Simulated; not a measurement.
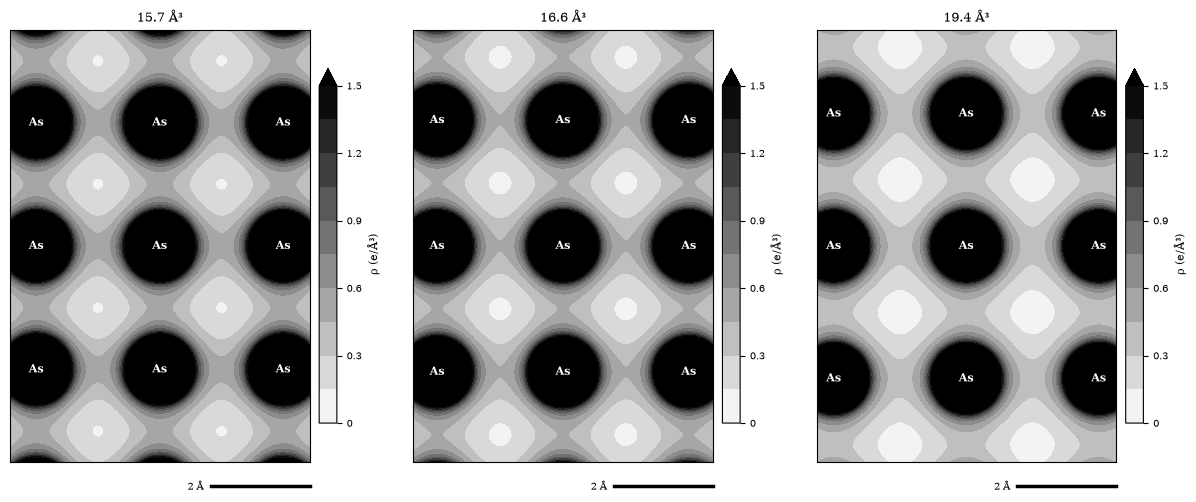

As. The valence charge density (pseudo) of cells scaled evenly to different volumes (given per atom above each panel), on the (010) plane of each (indices in the axes of the cell below), at one length scale and on one colour scale.

A structure from a database of computed crystals, not necessarily the ambient phase.

All numbers below come from an electronic-structure code, Kohn-Sham DFT of a periodic cell, PBEsol, built-in PAW.

Core electrons are frozen (PAW), and the valence fields are smoothed inside the atomic spheres.

The largest cell:

```cif
data_structure
_symmetry_space_group_name_H-M 'P 1'
_symmetry_Int_Tables_number 1
_cell_length_a 2.6878
_cell_length_b 2.6878
_cell_length_c 2.6878
_cell_angle_alpha 90.000
_cell_angle_beta 90.000
_cell_angle_gamma 90.000
_cell_volume 19.42
loop_
_atom_site_label
_atom_site_type_symbol
_atom_site_fract_x
_atom_site_fract_y
_atom_site_fract_z
_atom_site_occupancy
As1 As 0.50000 0.50000 0.50000 1
```

| volume (Å³/atom) | As–As contact in the plane (Å) | ρ at its midpoint (e/Å³) | pressure (GPa) | 
| --- | --- | --- | --- |
| 15.71 | 2.504 | 0.496 | 30.0 | 
| 16.63 | 2.553 | 0.457 | 20.0 | 
| 19.01 | 2.669 | ? | ? | 
| 19.42 | 2.688 | 0.364 | 0.0 | 

Question: What values belong in the row with question marks?

Answer: Over the known rows ln ρ falls by 1.68 per Å of As–As distance (a least-squares line), which gives 0.376 e/Å³ at 2.669 Å; the calculation gives 0.376 e/Å³. For the pressure, a straight line in volume between the neighbouring rows gives 2.9 GPa; the calculation gives 2.0, lower because pressure rises ever faster on compression.

Cost: 4 timed runs behind this (PBEsol cell relaxation) took 2.4 to 3.5 s of wall time each, on 2 threads of Arm Neoverse V1. Launch command: `dft run input.yaml --threads 2 --pin off --max-ram 5632MiB --backend cpu --events-out ev --progress --plain --runs-dir out`. The hosts were shared with other jobs. The program was a development build.
